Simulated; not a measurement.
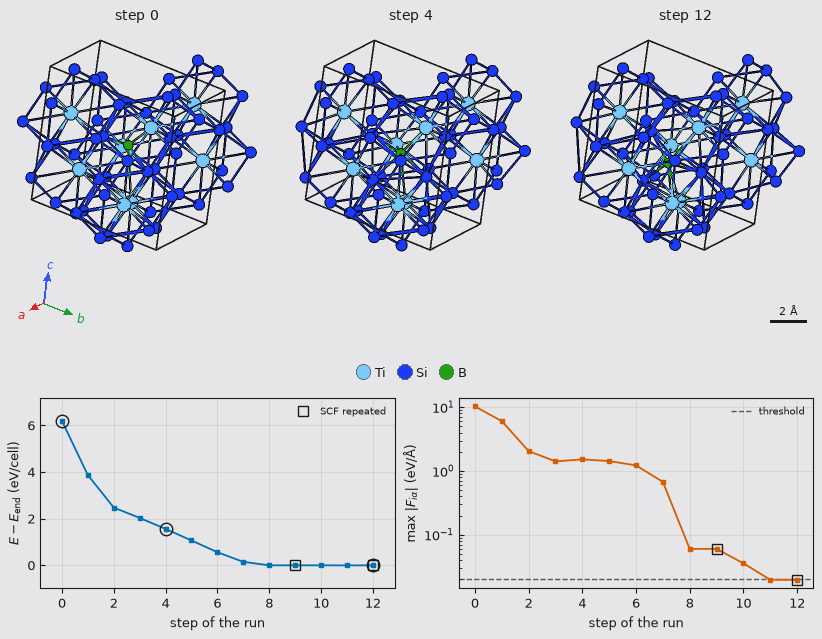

Frames of a relaxation of a defect cell of composition Ti$_{8}$Si$_{16}$B, marked on the history of the run. A ball-and-stick model of the cell of the calculation (origin shifted), seen slightly off an axis.

Case: B interstitial, charge +0, atoms relaxed.

Computed with DFT PBE, scalar-relativistic, plane waves, PAW.

The input:
```yaml
crystal:
  lattice:
    - [4.8077378224, 4.1351811263, 4.2795976061]
    - [-4.8077378224, 4.1351811263, -4.2795976061]
    - [-4.8077378224, -4.1351811263, 4.2795976061]
  atoms:
    - { symbol: Ti, position: [0.5, 0.375, 0.375] }
    - { symbol: Ti, position: [0.5, 0.875, 0.875] }
    - { symbol: Ti, position: [0.0, 0.125, 0.625] }
    - { symbol: Ti, position: [0.0, 0.625, 0.125] }
    - { symbol: Ti, position: [0.0, 0.25, 0.25] }
    - { symbol: Ti, position: [0.0, 0.75, 0.75] }
    - { symbol: Ti, position: [0.5, 0.0, 0.5] }
    - { symbol: Ti, position: [0.5, 0.5, 0.0] }
    - { symbol: Si, position: [0.3368244589, 0.9618244589, 0.125] }
    - { symbol: Si, position: [0.3368244589, 0.4618244589, 0.625] }
    - { symbol: Si, position: [0.8368244589, 0.7118244589, 0.375] }
    - { symbol: Si, position: [0.8368244589, 0.2118244589, 0.875] }
    - { symbol: Si, position: [0.6631755411, 0.2881755411, 0.125] }
    - { symbol: Si, position: [0.6631755411, 0.7881755411, 0.625] }
    - { symbol: Si, position: [0.1631755411, 0.0381755411, 0.375] }
    - { symbol: Si, position: [0.1631755411, 0.5381755411, 0.875] }
    - { symbol: Si, position: [0.6631755411, 0.9131755411, 0.25] }
    - { symbol: Si, position: [0.6631755411, 0.4131755411, 0.75] }
    - { symbol: Si, position: [0.1631755411, 0.6631755411, 0.5] }
    - { symbol: Si, position: [0.1631755411, 0.1631755411, 0.0] }
    - { symbol: Si, position: [0.3368244589, 0.5868244589, 0.25] }
    - { symbol: Si, position: [0.3368244589, 0.0868244589, 0.75] }
    - { symbol: Si, position: [0.8368244589, 0.3368244589, 0.5] }
    - { symbol: Si, position: [0.8368244589, 0.8368244589, 0.0] }
    - { symbol: B, position: [0.7634407367, 0.0110309151, 0.9839042902] }
basis:
  ecutwfc: 420
  xc_grid: 2
kpoints:
  mp_grid: { grid: [4, 4, 4], shift: [0.5, 0.5, 0.5] }
hamiltonian:
  xc: pbe
scf:
  occupations: { method: gaussian, width: 0.1 }
output:
  forces: true
  stress: false
  eigenvalues: true
  write_density: true
  write_potential: true
  elf: true
  volumetric_format: npy
relax:
  adjacent_minimum: "off"
  f_tol: 0.02
  max_steps: 60
```

Command:
```bash
dft run input.yaml --threads 4 --pin off --max-ram 10240MiB --backend cpu --events-out ev --progress --plain --runs-dir out
```

Q: What happens along the run?

A: The largest move is that of B25, 1.36 Å along [1 0 −1]. Largest moves by element: B 1.36 Å, Si 0.33 Å, Ti 0.12 Å. The cell stays as it was. Some distances before and after: Ti3–B25 3.871 → 2.499 Å, Si17–B25 2.574 → 3.896 Å, Ti6–B25 3.794 → 2.640 Å, Si13–B25 2.694 → 3.796 Å. Among the angles between lasting bonds that change: Ti2–B25–Ti5 133.2° → 74.9°, Ti2–B25–Si24 104.7° → 68.3°, Ti5–B25–Si24 100.5° → 69.5°. After 10 accepted moves (12 points after the start) the energy has fallen by 6.198 eV per cell of the calculation. The largest force component goes from 10 to 0.02 eV/Å. 2 steps only repeated the SCF at the same geometry. The run took 16 min on 4 threads of Intel(R) Xeon(R) Processor @ 2.50GHz (Skylake/Cascade Lake), with other jobs on the host, peak memory 1.7 GiB. From step 0 to 4: B25 moves most (0.62 Å), energy −4.635 eV per cell of the calculation. From step 4 to 12: B25 moves most (0.76 Å), energy −1.563 eV per cell of the calculation.

Limits of the set-up: the periodic images lie only 7.7 Å apart, so the values are limited by the cell's size.
